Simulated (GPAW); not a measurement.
# TiPt3 (Pm-3m) in GPAW: settings compared

The runs below take TiPt3 through relaxation of cell and atoms, with PBEsol, PBEsol+D3, PBEsol+D3(BJ), PBEsol+D3(BJ)+ATM, PBEsol+D4.

Everything below comes from runs of GPAW 26.7.0. Logs are shortened: lines on timing, memory, paths and dates and some standing lists are left out, and cuts for length are marked. The log counts tension as positive stress, the text compression.

## (1) The structure

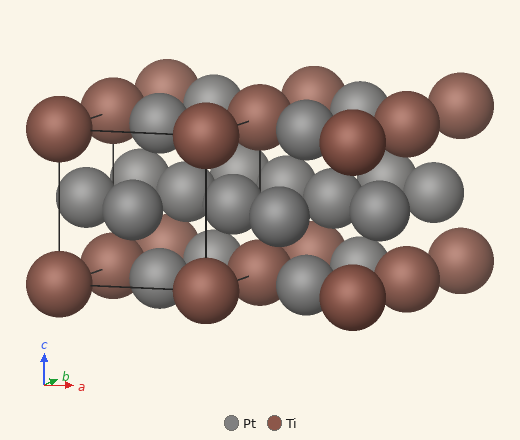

The structure, seen slightly off an axis (platinum grey, titanium brown).

## (2) Relaxation of cell and atoms, PBEsol

The input, run.py:

```python
from ase import Atoms
from ase.filters import FrechetCellFilter
from ase.io import write
from ase.optimize import BFGS
from gpaw import GPAW, PW, setup_paths

setup_paths.insert(0, '.')

atoms = Atoms(['Pt', 'Pt', 'Pt', 'Ti'],
              cell=[[3.897, 0.0, 0.0],
                    [0.0, 3.897, 0.0],
                    [0.0, 0.0, 3.897]],
              scaled_positions=[[0.5, 0.5, 0.0],
                                [0.5, 0.0, 0.5],
                                [0.0, 0.5, 0.5],
                                [0.0, 0.0, 0.0]],
              pbc=True)

calc = GPAW(mode=PW(600),
            xc='PBEsol',
            kpts={'size': (7, 7, 7), 'gamma': True},
            occupations={'name': 'fermi-dirac', 'width': 0.05},
            nbands=52,
            convergence={'density': 1e-05, 'forces': 0.0001},
            maxiter=150,
            txt='gpaw.txt')
atoms.calc = calc
opt = BFGS(FrechetCellFilter(atoms), trajectory='relax.traj', logfile='-')
done = opt.run(fmax=0.02, steps=60)
calc.write('gs.gpw')
write('result.traj', atoms)
print('Converged:', done)
print('Cell:', atoms.cell.cellpar().round(4))
print('Volume:', round(atoms.get_volume(), 4))
print(atoms.get_scaled_positions().round(5))
```

Potentials or basis: PAW data sets generated in the run's folder for this functional, pw.

Launch:

```bash
gpaw-setup -f PBEsol Pt Ti
OMP_NUM_THREADS=1 python run.py
```

gpaw.txt:

```text
__  _  _
 | _ |_)|_||  |
 |__||  | ||/\| - 26.7.0

Input parameters:
  mode=PW(ecut=600.0),
  convergence={'density': 1e-05, 'forces': 0.0001},
  kpts=MonkhorstPack(size=(7, 7, 7), gamma=True),
  maxiter=150,
  nbands=52,
  occupations=Occupations(name='fermi-dirac', width=0.05),
  xc=XC(name='PBEsol')

Diagonalizing LCAO Hamiltonian
Converting LCAO to pw mode
   .---------.
  /|         |
 * |         |
 |Pt         |
 | |         |
 | .--Pt-----.
 |/    Pt   /
 Ti--------*

Atoms  # Å, Bohr magnetons
|   | symbol |        x |        y |        z |    initial magnetic moments |
|---|--------|----------|----------|----------|-----------------------------|
| 0 |     Pt | 1.948500 | 1.948500 | 0.000000 | ( 0.0000,  0.0000,  0.0000) |
| 1 |     Pt | 1.948500 | 0.000000 | 1.948500 | ( 0.0000,  0.0000,  0.0000) |
| 2 |     Pt | 0.000000 | 1.948500 | 1.948500 | ( 0.0000,  0.0000,  0.0000) |
| 3 |     Ti | 0.000000 | 0.000000 | 0.000000 | ( 0.0000,  0.0000,  0.0000) |

Unit cell  # Å
| periodic |        x |        y |        z |  lengths |    angles |
|----------|----------|----------|----------|----------|-----------|
|      yes | 3.897000 | 0.000000 | 0.000000 | 3.897000 | 90.000000 |
|      yes | 0.000000 | 3.897000 | 0.000000 | 3.897000 | 90.000000 |
|      yes | 0.000000 | 0.000000 | 3.897000 | 3.897000 | 90.000000 |

Number of symmetries: 48
Symmetry operations  # r_c * U_cc + t_c -> r_c
|    | kind |            matrix            |
|----|------|------------------------------|
|  0 |  E   |  1, 0, 0,  0, 1, 0,  0, 0, 1 |
|  1 |  σ   |  1, 0, 0,  0, 1, 0,  0, 0,-1 |
|  2 |  σ   |  1, 0, 0,  0, 0, 1,  0, 1, 0 |
|  3 |  C4  |  1, 0, 0,  0, 0, 1,  0,-1, 0 |
|  4 |  C4  |  1, 0, 0,  0, 0,-1,  0, 1, 0 |
|  5 |  σ   |  1, 0, 0,  0, 0,-1,  0,-1, 0 |
|  6 |  σ   |  1, 0, 0,  0,-1, 0,  0, 0, 1 |
|  7 |  C2  |  1, 0, 0,  0,-1, 0,  0, 0,-1 |
|  8 |  σ   |  0, 1, 0,  1, 0, 0,  0, 0, 1 |
|  9 |  C2  |  0, 1, 0,  1, 0, 0,  0, 0,-1 |
| 10 |  C3  |  0, 1, 0,  0, 0, 1,  1, 0, 0 |
| 11 |  S6  |  0, 1, 0,  0, 0, 1, -1, 0, 0 |
| 12 |  S6  |  0, 1, 0,  0, 0,-1,  1, 0, 0 |
| 13 |  C3  |  0, 1, 0,  0, 0,-1, -1, 0, 0 |
| 14 |  C4  |  0, 1, 0, -1, 0, 0,  0, 0, 1 |
| 15 |  S4  |  0, 1, 0, -1, 0, 0,  0, 0,-1 |
| 16 |  C3  |  0, 0, 1,  1, 0, 0,  0, 1, 0 |
| 17 |  S6  |  0, 0, 1,  1, 0, 0,  0,-1, 0 |
| 18 |  σ   |  0, 0, 1,  0, 1, 0,  1, 0, 0 |
| 19 |  C4  |  0, 0, 1,  0, 1, 0, -1, 0, 0 |
| 20 |  C2  |  0, 0, 1,  0,-1, 0,  1, 0, 0 |
| 21 |  S4  |  0, 0, 1,  0,-1, 0, -1, 0, 0 |
| 22 |  S6  |  0, 0, 1, -1, 0, 0,  0, 1, 0 |
| 23 |  C3  |  0, 0, 1, -1, 0, 0,  0,-1, 0 |
| 24 |  S6  |  0, 0,-1,  1, 0, 0,  0, 1, 0 |
| 25 |  C3  |  0, 0,-1,  1, 0, 0,  0,-1, 0 |
| 26 |  C4  |  0, 0,-1,  0, 1, 0,  1, 0, 0 |
| 27 |  σ   |  0, 0,-1,  0, 1, 0, -1, 0, 0 |
| 28 |  S4  |  0, 0,-1,  0,-1, 0,  1, 0, 0 |
| 29 |  C2  |  0, 0,-1,  0,-1, 0, -1, 0, 0 |
| 30 |  C3  |  0, 0,-1, -1, 0, 0,  0, 1, 0 |
| 31 |  S6  |  0, 0,-1, -1, 0, 0,  0,-1, 0 |
| 32 |  C4  |  0,-1, 0,  1, 0, 0,  0, 0, 1 |
| 33 |  S4  |  0,-1, 0,  1, 0, 0,  0, 0,-1 |
[... 183 lines left out ...]
Fermi level: 12.443
Eigenvalues  # (at kpt = [0.000, 0.000, 0.000])
| band index |      eig [eV] | occ [0-2] |
|------------|---------------|-----------|
|          0 |       -45.473 |     2.000 |
|        ... |               |           |
|         18 |         5.694 |     2.000 |
|         19 |         5.694 |     2.000 |
|         20 |         8.799 |     2.000 |
|         21 |         8.799 |     2.000 |
|         22 |         8.799 |     2.000 |
|         23 |        10.732 |     2.000 |
[... 8 lines left out ...]
|         32 |        14.007 |     0.000 |
|         33 |        14.007 |     0.000 |
|        ... |               |           |
|         51 |        32.325 |     0.000 |

No gap
No difference between direct/indirect transitions

Stress tensor  # eV/Ang^3
|         x |         y |         z |
|-----------|-----------|-----------|
| -0.002415 |  0.000000 |  0.000000 |
|  0.000000 | -0.002415 |  0.000000 |
|  0.000000 |  0.000000 | -0.002415 |

Forces  # eV/Ang
|        x |        y |        z |
|----------|----------|----------|
| -0.00000 | -0.00000 |  0.00000 |  # Pt   0
| -0.00000 |  0.00000 | -0.00000 |  # Pt   1
|  0.00000 | -0.00000 | -0.00000 |  # Pt   2
| -0.00000 |  0.00000 |  0.00000 |  # Ti   3

Interpolating wave functions to new cell
   .---------.
  /|         |
 * |         |
 |Pt         |
 | |  Pt     |
 | .---------.
 |/    Pt   /
 Ti--------*

Atoms  # Å, Bohr magnetons
|   | symbol |         x |        y |        z |    initial magnetic moments |
|---|--------|-----------|----------|----------|-----------------------------|
| 0 |     Pt |  1.948749 | 1.948749 | 0.000000 | ( 0.0000,  0.0000,  0.0000) |
| 1 |     Pt |  1.948749 | 0.000000 | 1.948749 | ( 0.0000,  0.0000,  0.0000) |
| 2 |     Pt |  0.000000 | 1.948749 | 1.948749 | ( 0.0000,  0.0000,  0.0000) |
| 3 |     Ti | -0.000000 | 0.000000 | 0.000000 | ( 0.0000,  0.0000,  0.0000) |

Unit cell  # Å
| periodic |        x |        y |        z |  lengths |    angles |
|----------|----------|----------|----------|----------|-----------|
|      yes | 3.897497 | 0.000000 | 0.000000 | 3.897497 | 90.000000 |
|      yes | 0.000000 | 3.897497 | 0.000000 | 3.897497 | 90.000000 |
|      yes | 0.000000 | 0.000000 | 3.897497 | 3.897497 | 90.000000 |

Number of symmetries: 48
Symmetry operations  # r_c * U_cc + t_c -> r_c
|    | kind |            matrix            |
|----|------|------------------------------|
|  0 |  E   |  1, 0, 0,  0, 1, 0,  0, 0, 1 |
|  1 |  σ   |  1, 0, 0,  0, 1, 0,  0, 0,-1 |
|  2 |  σ   |  1, 0, 0,  0, 0, 1,  0, 1, 0 |
|  3 |  C4  |  1, 0, 0,  0, 0, 1,  0,-1, 0 |
|  4 |  C4  |  1, 0, 0,  0, 0,-1,  0, 1, 0 |
|  5 |  σ   |  1, 0, 0,  0, 0,-1,  0,-1, 0 |
|  6 |  σ   |  1, 0, 0,  0,-1, 0,  0, 0, 1 |
|  7 |  C2  |  1, 0, 0,  0,-1, 0,  0, 0,-1 |
|  8 |  σ   |  0, 1, 0,  1, 0, 0,  0, 0, 1 |
|  9 |  C2  |  0, 1, 0,  1, 0, 0,  0, 0,-1 |
| 10 |  C3  |  0, 1, 0,  0, 0, 1,  1, 0, 0 |
| 11 |  S6  |  0, 1, 0,  0, 0, 1, -1, 0, 0 |
| 12 |  S6  |  0, 1, 0,  0, 0,-1,  1, 0, 0 |
| 13 |  C3  |  0, 1, 0,  0, 0,-1, -1, 0, 0 |
| 14 |  C4  |  0, 1, 0, -1, 0, 0,  0, 0, 1 |
| 15 |  S4  |  0, 1, 0, -1, 0, 0,  0, 0,-1 |
| 16 |  C3  |  0, 0, 1,  1, 0, 0,  0, 1, 0 |
| 17 |  S6  |  0, 0, 1,  1, 0, 0,  0,-1, 0 |
| 18 |  σ   |  0, 0, 1,  0, 1, 0,  1, 0, 0 |
| 19 |  C4  |  0, 0, 1,  0, 1, 0, -1, 0, 0 |
| 20 |  C2  |  0, 0, 1,  0,-1, 0,  1, 0, 0 |
| 21 |  S4  |  0, 0, 1,  0,-1, 0, -1, 0, 0 |
| 22 |  S6  |  0, 0, 1, -1, 0, 0,  0, 1, 0 |
| 23 |  C3  |  0, 0, 1, -1, 0, 0,  0,-1, 0 |
| 24 |  S6  |  0, 0,-1,  1, 0, 0,  0, 1, 0 |
| 25 |  C3  |  0, 0,-1,  1, 0, 0,  0,-1, 0 |
| 26 |  C4  |  0, 0,-1,  0, 1, 0,  1, 0, 0 |
| 27 |  σ   |  0, 0,-1,  0, 1, 0, -1, 0, 0 |
| 28 |  S4  |  0, 0,-1,  0,-1, 0,  1, 0, 0 |
| 29 |  C2  |  0, 0,-1,  0,-1, 0, -1, 0, 0 |
| 30 |  C3  |  0, 0,-1, -1, 0, 0,  0, 1, 0 |
| 31 |  S6  |  0, 0,-1, -1, 0, 0,  0,-1, 0 |
| 32 |  C4  |  0,-1, 0,  1, 0, 0,  0, 0, 1 |
| 33 |  S4  |  0,-1, 0,  1, 0, 0,  0, 0,-1 |
[... 179 lines left out ...]
Fermi level: 12.436
Eigenvalues  # (at kpt = [0.000, 0.000, 0.000])
| band index |      eig [eV] | occ [0-2] |
|------------|---------------|-----------|
|          0 |       -45.481 |     2.000 |
|        ... |               |           |
|         18 |         5.691 |     2.000 |
|         19 |         5.691 |     2.000 |
|         20 |         8.794 |     2.000 |
|         21 |         8.794 |     2.000 |
|         22 |         8.794 |     2.000 |
|         23 |        10.726 |     2.000 |
[... 8 lines left out ...]
|         32 |        14.000 |     0.000 |
|         33 |        14.000 |     0.000 |
|        ... |               |           |
|         51 |        32.315 |     0.000 |

No gap
No difference between direct/indirect transitions

Stress tensor  # eV/Ang^3
|         x |         y |         z |
|-----------|-----------|-----------|
| -0.001786 |  0.000000 |  0.000000 |
|  0.000000 | -0.001786 |  0.000000 |
|  0.000000 |  0.000000 | -0.001786 |

Forces  # eV/Ang
|        x |        y |       z |
|----------|----------|---------|
|  0.00000 |  0.00000 | 0.00000 |  # Pt   0
|  0.00000 |  0.00000 | 0.00000 |  # Pt   1
| -0.00000 |  0.00000 | 0.00000 |  # Pt   2
| -0.00000 | -0.00000 | 0.00000 |  # Ti   3

Interpolating wave functions to new cell

         Pt
            Pt
              Pt
       Ti

Atoms  # Å, Bohr magnetons
|   | symbol |         x |         y |         z |    initial magnetic moments |
|---|--------|-----------|-----------|-----------|-----------------------------|
| 0 |     Pt |  1.949457 |  1.949457 |  0.000000 | ( 0.0000,  0.0000,  0.0000) |
| 1 |     Pt |  1.949457 | -0.000000 |  1.949457 | ( 0.0000,  0.0000,  0.0000) |
| 2 |     Pt | -0.000000 |  1.949457 |  1.949457 | ( 0.0000,  0.0000,  0.0000) |
| 3 |     Ti |  0.000000 |  0.000000 | -0.000000 | ( 0.0000,  0.0000,  0.0000) |

Unit cell  # Å
| periodic |         x |         y |        z |  lengths |    angles |
|----------|-----------|-----------|----------|----------|-----------|
|      yes |  3.898914 | -0.000000 | 0.000000 | 3.898914 | 90.000000 |
|      yes | -0.000000 |  3.898914 | 0.000000 | 3.898914 | 90.000000 |
|      yes |  0.000000 | -0.000000 | 3.898914 | 3.898914 | 90.000000 |

Number of symmetries: 48
Symmetry operations  # r_c * U_cc + t_c -> r_c
|    | kind |            matrix            |
|----|------|------------------------------|
|  0 |  E   |  1, 0, 0,  0, 1, 0,  0, 0, 1 |
|  1 |  σ   |  1, 0, 0,  0, 1, 0,  0, 0,-1 |
|  2 |  σ   |  1, 0, 0,  0, 0, 1,  0, 1, 0 |
|  3 |  C4  |  1, 0, 0,  0, 0, 1,  0,-1, 0 |
|  4 |  C4  |  1, 0, 0,  0, 0,-1,  0, 1, 0 |
|  5 |  σ   |  1, 0, 0,  0, 0,-1,  0,-1, 0 |
|  6 |  σ   |  1, 0, 0,  0,-1, 0,  0, 0, 1 |
|  7 |  C2  |  1, 0, 0,  0,-1, 0,  0, 0,-1 |
|  8 |  σ   |  0, 1, 0,  1, 0, 0,  0, 0, 1 |
|  9 |  C2  |  0, 1, 0,  1, 0, 0,  0, 0,-1 |
| 10 |  C3  |  0, 1, 0,  0, 0, 1,  1, 0, 0 |
| 11 |  S6  |  0, 1, 0,  0, 0, 1, -1, 0, 0 |
| 12 |  S6  |  0, 1, 0,  0, 0,-1,  1, 0, 0 |
| 13 |  C3  |  0, 1, 0,  0, 0,-1, -1, 0, 0 |
| 14 |  C4  |  0, 1, 0, -1, 0, 0,  0, 0, 1 |
| 15 |  S4  |  0, 1, 0, -1, 0, 0,  0, 0,-1 |
| 16 |  C3  |  0, 0, 1,  1, 0, 0,  0, 1, 0 |
| 17 |  S6  |  0, 0, 1,  1, 0, 0,  0,-1, 0 |
| 18 |  σ   |  0, 0, 1,  0, 1, 0,  1, 0, 0 |
| 19 |  C4  |  0, 0, 1,  0, 1, 0, -1, 0, 0 |
| 20 |  C2  |  0, 0, 1,  0,-1, 0,  1, 0, 0 |
| 21 |  S4  |  0, 0, 1,  0,-1, 0, -1, 0, 0 |
| 22 |  S6  |  0, 0, 1, -1, 0, 0,  0, 1, 0 |
| 23 |  C3  |  0, 0, 1, -1, 0, 0,  0,-1, 0 |
| 24 |  S6  |  0, 0,-1,  1, 0, 0,  0, 1, 0 |
| 25 |  C3  |  0, 0,-1,  1, 0, 0,  0,-1, 0 |
| 26 |  C4  |  0, 0,-1,  0, 1, 0,  1, 0, 0 |
| 27 |  σ   |  0, 0,-1,  0, 1, 0, -1, 0, 0 |
| 28 |  S4  |  0, 0,-1,  0,-1, 0,  1, 0, 0 |
| 29 |  C2  |  0, 0,-1,  0,-1, 0, -1, 0, 0 |
| 30 |  C3  |  0, 0,-1, -1, 0, 0,  0, 1, 0 |
| 31 |  S6  |  0, 0,-1, -1, 0, 0,  0,-1, 0 |
| 32 |  C4  |  0,-1, 0,  1, 0, 0,  0, 0, 1 |
| 33 |  S4  |  0,-1, 0,  1, 0, 0,  0, 0,-1 |
[... 179 lines left out ...]
Fermi level: 12.415
Eigenvalues  # (at kpt = [0.000, 0.000, 0.000])
| band index |      eig [eV] | occ [0-2] |
|------------|---------------|-----------|
|          0 |       -45.503 |     2.000 |
|        ... |               |           |
|         21 |         8.779 |     2.000 |
|         22 |         8.779 |     2.000 |
|         23 |        10.708 |     2.000 |
|         24 |        10.708 |     2.000 |
|         25 |        11.842 |     2.000 |
|         26 |        12.415 |     1.002 |
[... 8 lines left out ...]
|         35 |        14.461 |     0.000 |
|         36 |        14.461 |     0.000 |
|        ... |               |           |
|         51 |        32.289 |     0.000 |

No gap
No difference between direct/indirect transitions

Stress tensor  # eV/Ang^3
|         x |         y |        z |
|-----------|-----------|----------|
|  0.000010 | -0.000000 | 0.000000 |
| -0.000000 |  0.000010 | 0.000000 |
|  0.000000 |  0.000000 | 0.000010 |

Forces  # eV/Ang
|        x |        y |        z |
|----------|----------|----------|
|  0.00000 |  0.00000 |  0.00000 |  # Pt   0
|  0.00000 |  0.00000 |  0.00000 |  # Pt   1
|  0.00000 |  0.00000 |  0.00000 |  # Pt   2
| -0.00000 | -0.00000 | -0.00000 |  # Ti   3

# Writing to gs.gpw (mode='')
```

Run time: 2.2 min. Hardware: 1 thread of AMD EPYC 7R43 (Zen 3), shared host; peak memory 0.24 GiB.

Results:

```yaml
Free_energy: -32.5417 eV
Relaxed_volume: 14.82 Å³/atom
Relaxed_cell: a = 3.899 Å, b = 3.899 Å, c = 3.899 Å, α = 90.00°, β = 90.00°, γ = 90.00°
Space_group_after_relaxing: Pm-3m (No. 221)
Energy_gained_by_relaxing: 0.1 meV/atom
Ionic_steps: 3
Pressure_after_relaxing: 0.0 GPa
Band_gap_on_the_k_mesh: none (metal or under the smearing width)
```

The path:
```tsv
step	energy change (eV)	largest force (eV/Å)	pressure (GPa)	volume (Å³)
1	0.0000	0.0000	0.39	59.18
2	-0.0002	0.0000	0.29	59.20
3	-0.0003	0.0000	0.00	59.27
```

Final structure:
```
Pt Ti
1.0
     3.89891    0.00000    0.00000
     0.00000    3.89891    0.00000
     0.00000    0.00000    3.89891
Pt Ti
3 1
Direct
  0.50000 0.50000 0.00000
  0.50000 0.00000 0.50000
  0.00000 0.50000 0.50000
  0.00000 0.00000 0.00000
```

Caveat: the grids may change between steps. Zero-point motion and thermal expansion aren't in these numbers.

## (3) Relaxation of cell and atoms, PBEsol+D3

Changes to run.py since step 2:

```diff
@@ -1,2 +1,3 @@
 from ase import Atoms
+from ase.calculators.mixing import SumCalculator
 from ase.filters import FrechetCellFilter
@@ -4,2 +5,3 @@
 from ase.optimize import BFGS
+from dftd3.ase import DFTD3
 from gpaw import GPAW, PW, setup_paths
@@ -26,3 +28,3 @@
             txt='gpaw.txt')
-atoms.calc = calc
+atoms.calc = SumCalculator([calc, DFTD3(method='pbesol', damping='d3zero')])
 opt = BFGS(FrechetCellFilter(atoms), trajectory='relax.traj', logfile='-')
```

Potentials or basis: PAW data sets generated in the run's folder for this functional, pw.

Launch:

```bash
gpaw-setup -f PBEsol Pt Ti
OMP_NUM_THREADS=1 python run.py
```

gpaw.txt:

```text
__  _  _
 | _ |_)|_||  |
 |__||  | ||/\| - 26.7.0

Input parameters:
  mode=PW(ecut=600.0),
  convergence={'density': 1e-05, 'forces': 0.0001},
  kpts=MonkhorstPack(size=(7, 7, 7), gamma=True),
  maxiter=150,
  nbands=52,
  occupations=Occupations(name='fermi-dirac', width=0.05),
  xc=XC(name='PBEsol')

Diagonalizing LCAO Hamiltonian
Converting LCAO to pw mode
   .---------.
  /|         |
 * |         |
 |Pt         |
 | |         |
 | .--Pt-----.
 |/    Pt   /
 Ti--------*

Atoms  # Å, Bohr magnetons
|   | symbol |        x |        y |        z |    initial magnetic moments |
[... 855 lines left out ...]
|---|--------|-----------|-----------|-----------|-----------------------------|
| 0 |     Pt |  1.930225 |  1.930225 | -0.000000 | ( 0.0000,  0.0000,  0.0000) |
| 1 |     Pt |  1.930225 | -0.000000 |  1.930225 | ( 0.0000,  0.0000,  0.0000) |
| 2 |     Pt | -0.000000 |  1.930225 |  1.930225 | ( 0.0000,  0.0000,  0.0000) |
| 3 |     Ti | -0.000000 | -0.000000 | -0.000000 | ( 0.0000,  0.0000,  0.0000) |

Unit cell  # Å
| periodic |        x |         y |         z |  lengths |    angles |
|----------|----------|-----------|-----------|----------|-----------|
|      yes | 3.860449 |  0.000000 |  0.000000 | 3.860449 | 90.000000 |
|      yes | 0.000000 |  3.860449 | -0.000000 | 3.860449 | 90.000000 |
|      yes | 0.000000 | -0.000000 |  3.860449 | 3.860449 | 90.000000 |

Number of symmetries: 48
Symmetry operations  # r_c * U_cc + t_c -> r_c
|    | kind |            matrix            |
|----|------|------------------------------|
|  0 |  E   |  1, 0, 0,  0, 1, 0,  0, 0, 1 |
|  1 |  σ   |  1, 0, 0,  0, 1, 0,  0, 0,-1 |
|  2 |  σ   |  1, 0, 0,  0, 0, 1,  0, 1, 0 |
|  3 |  C4  |  1, 0, 0,  0, 0, 1,  0,-1, 0 |
|  4 |  C4  |  1, 0, 0,  0, 0,-1,  0, 1, 0 |
|  5 |  σ   |  1, 0, 0,  0, 0,-1,  0,-1, 0 |
|  6 |  σ   |  1, 0, 0,  0,-1, 0,  0, 0, 1 |
|  7 |  C2  |  1, 0, 0,  0,-1, 0,  0, 0,-1 |
|  8 |  σ   |  0, 1, 0,  1, 0, 0,  0, 0, 1 |
[... 232 lines left out ...]
Stress tensor  # eV/Ang^3
|         x |         y |         z |
|-----------|-----------|-----------|
| -0.052636 | -0.000000 | -0.000000 |
| -0.000000 | -0.052636 | -0.000000 |
| -0.000000 | -0.000000 | -0.052636 |

Forces  # eV/Ang
|       x |       y |        z |
|---------|---------|----------|
| 0.00000 | 0.00000 |  0.00000 |  # Pt   0
| 0.00000 | 0.00000 |  0.00000 |  # Pt   1
| 0.00000 | 0.00000 | -0.00000 |  # Pt   2
| 0.00000 | 0.00000 |  0.00000 |  # Ti   3

# Writing to gs.gpw (mode='')
```

Wall time 2.8 min (1 thread of AMD EPYC 7R43 (Zen 3), shared host); peak memory 0.27 GiB.

Results:

```
Free energy                : -35.0299 eV
Relaxed volume             : 14.38 Å³/atom
Relaxed cell               : a = 3.860 Å, b = 3.860 Å, c = 3.860 Å, α = 90.00°, β = 90.00°, γ = 90.00°
Space group after relaxing : Pm-3m (No. 221)
Energy gained by relaxing  : 9.0 meV/atom
Ionic steps                : 4
Pressure after relaxing    : 0.0 GPa
Band gap on the k mesh     : none (metal or under the smearing width)
Dispersion energy per atom : -0.634 eV
```

The path:
```tsv
step	energy change (eV)	largest force (eV/Å)	pressure (GPa)	volume (Å³)
1	0.0000	0.0000	-7.39	59.18
2	-0.0166	0.0000	-5.58	58.75
3	-0.0359	0.0000	0.26	57.48
4	-0.0360	0.0000	-0.01	57.53
```

Final structure:
```
Pt Ti
1.0
     3.86045    0.00000    0.00000
     0.00000    3.86045    0.00000
     0.00000    0.00000    3.86045
Pt Ti
3 1
Direct
  0.50000 0.50000 0.00000
  0.50000 0.00000 0.50000
  0.00000 0.50000 0.50000
  0.00000 0.00000 0.00000
```

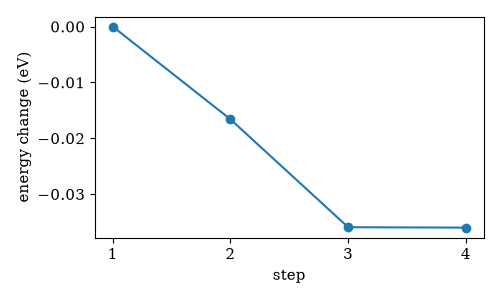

Energy along the run.

Caveat: the grids may change between steps.

(Part 1 of 2 ends here.)
